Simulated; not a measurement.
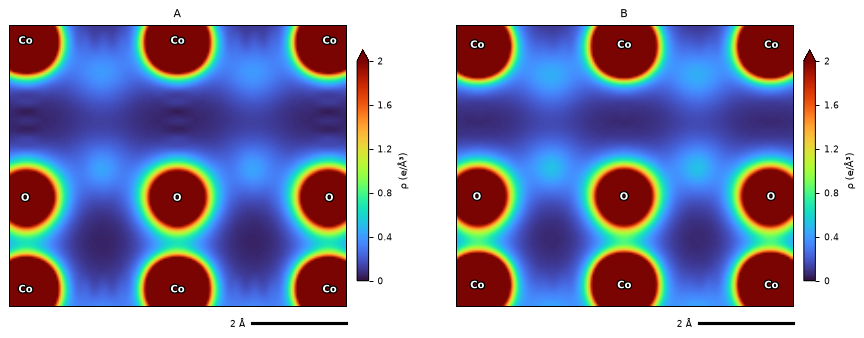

CoO. The valence charge density (pseudo) of two cells that differ in size, on the (100) plane of each (indices in the axes of the calculation cell), at one length scale and on one colour scale; one has 10.9 and the other 12.0 Å³ an atom.

The calculation used Kohn-Sham DFT of a periodic cell, PBEsol, built-in PAW.

The density is the valence pseudo-density of a PAW calculation; it isn't the true density close to the nuclei.

The larger cell:

```
Co O
1.0
     3.23972    0.00000    0.00000
    -1.61986    2.80568    0.00000
     0.00000    0.00000    5.29752
Co O
2 2
Direct
  0.33333 0.66667 0.50336
  0.00000 0.00000 0.00347
  0.33333 0.66667 0.87156
  0.00000 0.00000 0.37161
```

The smaller cell: a = 3.132 Å, b = 3.132 Å, c = 5.122 Å, α = 90.00°, β = 90.00°, γ = 120.00°.

Q: Which is the denser cell? Describe the effect of the change.

A: Panel B is the smaller cell, by 10 % in volume. From the larger cell to the smaller, the shortest Co–O contact goes from 1.95 to 1.89 Å, and the density at its midpoint from 0.67 to 0.82 e/Å³; the pressure goes from −14 to −2.8 GPa; the largest moment (Co) goes from 2.1 to 1.9 μB.

Run times: two timed runs behind this (PBEsol single point; inputs of 4 atoms) needed 24 s of wall time each, on one thread of Intel Xeon at 2.3 GHz. Launch command: `dft run input.yaml --threads 1 --pin off --max-ram 3584MiB --backend cpu --events-out ev --progress --plain --runs-dir out`. The hosts were shared, and the program was a development build.
